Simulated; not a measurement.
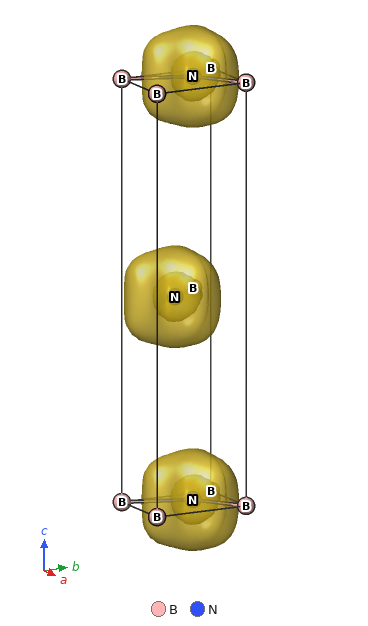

The picture shows: BN. Isosurface of the electron localisation function at 0.7 (yellow), seen at an oblique angle. Only the valence region is drawn (cores and ρ < 0.01 e/Å³ removed). Sticks mark near contacts.

Space group P-6m2; a cell that goes back to a database of computed crystals (as listed there, or changed since), not necessarily the ambient phase; started from the database_187 prototype, which need not be the ambient phase.

Theory: DFT PBE, scalar-relativistic, plane waves, PAW.

In a PAW calculation such maps are meaningful between the atoms, not at the nuclei.

**Identify the bonds, lone pairs and shells in this picture.**

The ELF exceeds this value in two regions on N in which the atom's valence shell and bonds are merged, counted in one cell of 4 atoms. Any copies at cell faces, edges or corners count once. Profiles from the grid: B–N (1.45 Å): the ELF peaks at about 0.95 between the atoms, as expected for a shared but strongly polarised pair.

**Does the calculation make it a metal, or give it a gap?**

It is gapped, with a Kohn–Sham gap of 4.4 eV at the computed k-points, an upper bound to the gap of this method.

Timing: the PBE cell relaxation behind this (4 atoms in its input) took 3 s on one thread of AMD EPYC 9R45 (Zen 5), with a peak memory of 0.42 GiB. Command: `dft run input.yaml --threads 1 --pin off --max-ram 2560MiB --backend cpu --events-out ev --progress --plain --runs-dir out`. The host was shared, and the program was a development build.
